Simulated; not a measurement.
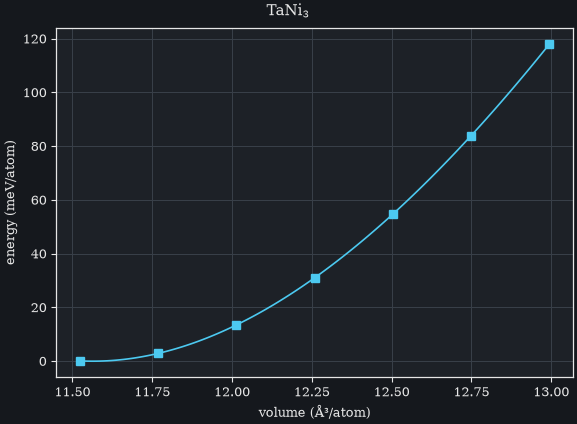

The plot gives the computed energy against volume for TaNi₃, space group I4/mmm (No. 139).

Cell as given: a = 4.525 Å, b = 4.525 Å, c = 4.525 Å, α = 132.74°, β = 132.74°, γ = 69.06°; 4 atoms.

Computed with an electronic-structure code: plane-wave DFT, collinear spins; energies at scaled volumes of the given cell, shape and fractions fixed, counted from the fit's minimum, third-order Birch-Murnaghan fit. Level: LDA, collinear spin.

- k mesh: 10×10×10
- occupations: Fermi–Dirac
- smearing width: 0.05 eV
- potentials: built-in PAW
- wave cutoff: 420 eV
- density cutoff: 1680 eV

Question: Give the fitted equation-of-state parameters.

Answer: A third-order Birch–Murnaghan fit gives V0 = 11.56 Å³/atom, B0 = 266 GPa and B′ = 4.6.

Limits of the calculation: the fit and the printed pressures may not fully agree, or the minimum may lie near the end of the range; the atomic fractions, and in a volume scan the shape, are frozen while scaling, which makes layered, chain and framework solids too stiff.

The computed values:

```json
{"volume (Å³/atom)": "11.52", "energy (meV/atom)": "0"}
{"volume (Å³/atom)": "11.77", "energy (meV/atom)": "3"}
{"volume (Å³/atom)": "12.01", "energy (meV/atom)": "13"}
{"volume (Å³/atom)": "12.26", "energy (meV/atom)": "31"}
{"volume (Å³/atom)": "12.50", "energy (meV/atom)": "55"}
{"volume (Å³/atom)": "12.75", "energy (meV/atom)": "84"}
{"volume (Å³/atom)": "12.99", "energy (meV/atom)": "118"}
```

Cost: a run of the LDA equation of state behind this (4 atoms in its input) needed 2.1 min of wall time on 2 threads of Arm Neoverse V2. The host was shared, and the program was a development build.
